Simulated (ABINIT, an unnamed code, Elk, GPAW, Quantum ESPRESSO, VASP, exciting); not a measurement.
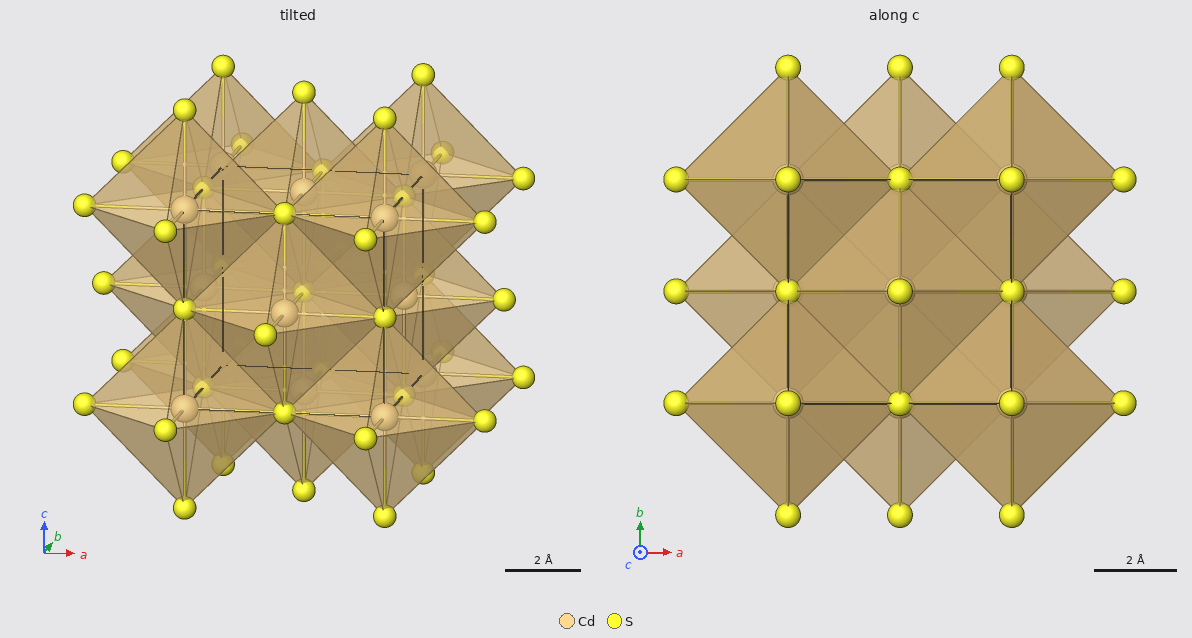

CdS, rock salt (NaCl type), space group Fm-3m (No. 225), a = 5.506 Å, b = 5.506 Å, c = 5.506 Å, α = 90.00°, β = 90.00°, γ = 90.00° (20.87 Å³/atom). A polyhedral rendering, viewed slightly off an axis and along the c axis. The parallelepiped is the conventional unit cell. Some atoms of the next cells are drawn as well. The cell is a structure listed in the Materials Project. Other forms of this composition are known.

The cell was scaled uniformly, at fixed shape and fractional positions, in eight programs or potential sets. Alike in all runs: functional PBE; k mesh 8 × 8 × 8 on the run's cell of 2 atoms; occupations fermi-dirac, width 0.05 eV; no spin polarisation; no spin-orbit coupling.

Energies from Quantum ESPRESSO (SSSP 1.3 efficiency):

| volume (Å³/atom) | E − E(lowest point) (meV/atom) |
| --- | --- |
| 19.618 | 16.38 |
| 20.036 | 6.44 |
| 20.453 | 1.15 |
| 20.871 | 0.00 |
| 21.288 | 2.55 |
| 21.705 | 8.39 |
| 22.123 | 17.18 |

**Fit a third-order Birch-Murnaghan equation of state to these points.**

V0 = 20.78 Å³/atom (a0 = 5.499 Å), B0 = 72.2 GPa and B0′ = 4.7. V0 lies 0.4 % below the volume of the cell as given.

The same fit in all programs:

| program | V0 (Å³/atom) | a0 (Å) | B0 (GPa) | B0′ |
| --- | --- | --- | --- | --- |
| Quantum ESPRESSO (SSSP 1.3 efficiency) | 20.78 | 5.499 | 72.2 | 4.7 |
| exciting (all-electron) | 20.72 | 5.493 | 72.7 | 5.8 |
| unnamed-code LAPW (all-electron) | 20.74 | 5.495 | 72.1 | 4.7 |
| ABINIT (JTH PAW PBE v2.0) | 20.75 | 5.496 | 71.9 | 4.6 |
| Elk (all-electron) | 20.74 | 5.495 | 72.1 | 4.7 |
| VASP (PBE potentials, release 64 Cd, S) | ? | ? | ? | ? |
| GPAW (PAW data 1.2.1) | 20.68 | 5.490 | 72.5 | 4.8 |
| unnamed code (unnamed-code PAW soft_1) | 20.75 | 5.495 | 72.0 | 4.7 |

**What does VASP (PBE potentials, release 64 Cd, S) give?**

V0 = 20.86 Å³/atom, a0 = 5.505 Å, B0 = 71.9 GPa and B0′ = 4.7. The other rows span 20.68 to 20.78 Å³/atom and 71.9 to 72.7 GPa.

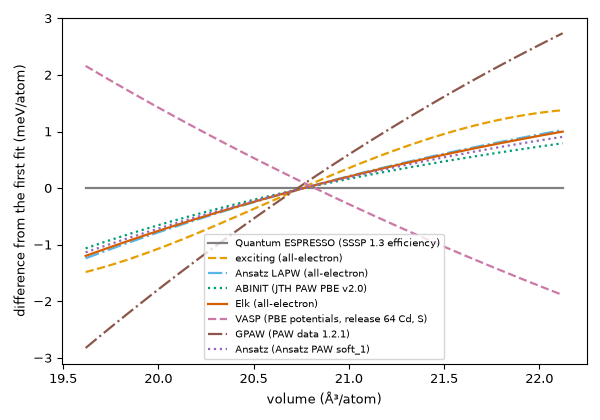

Each fitted curve, counted from its own minimum, less that of Quantum ESPRESSO (SSSP 1.3 efficiency). With one functional throughout, the spread comes from potentials, basis sets and numerical settings; B0′ is uncertain by a few tenths over so narrow a range. That of exciting (all-electron) lies further off, for reasons not traced.

Wall-clock times with 2 atoms in the input, where recorded: PBE equation of state in the unnamed code (2 runs), 7.5 to 35 s each on one thread. The hosts were shared, and the unnamed code was a development build. The version of Quantum ESPRESSO was 7.5.
